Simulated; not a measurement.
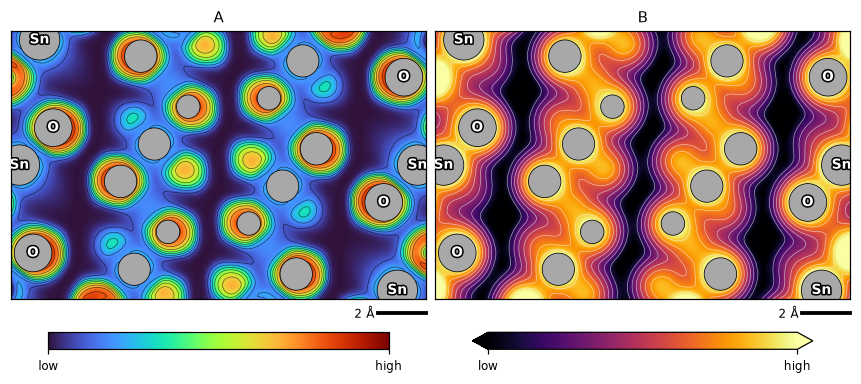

SnO2: 2 fields on the (111) plane of the conventional cell, with unlabelled colour scales. Grey discs cover the atomic cores.

Space group R-3m; a cell that goes back to a database of computed crystals (as listed there, or changed since), not necessarily the ambient phase; not relaxed (largest force 1.4 eV/Å); computed pressure about 4 GPa in this cell.

Theory: DFT r2SCAN, scalar-relativistic, plane waves, PAW.

The panels show electron localisation function and valence pseudo-density in some order. Assign them.

Answer. Panel A: electron localisation function. Panel B: valence pseudo-density. From the grid: Sn–O (2.10 Å): ρ at the midpoint is about 0.63 e/Å³; the ELF peaks at about 0.80 in the valence shell of O, 0.6 Å from its nucleus, and is about 0.25 at the midpoint (no localised pair shows between them).

Cost: a run of the r2SCAN single point behind this (3 atoms in its input) needed 18 s of wall time on one thread of Intel Xeon at 2.7 GHz, with a peak memory of 0.55 GiB. The host was shared, and the program was a development build.
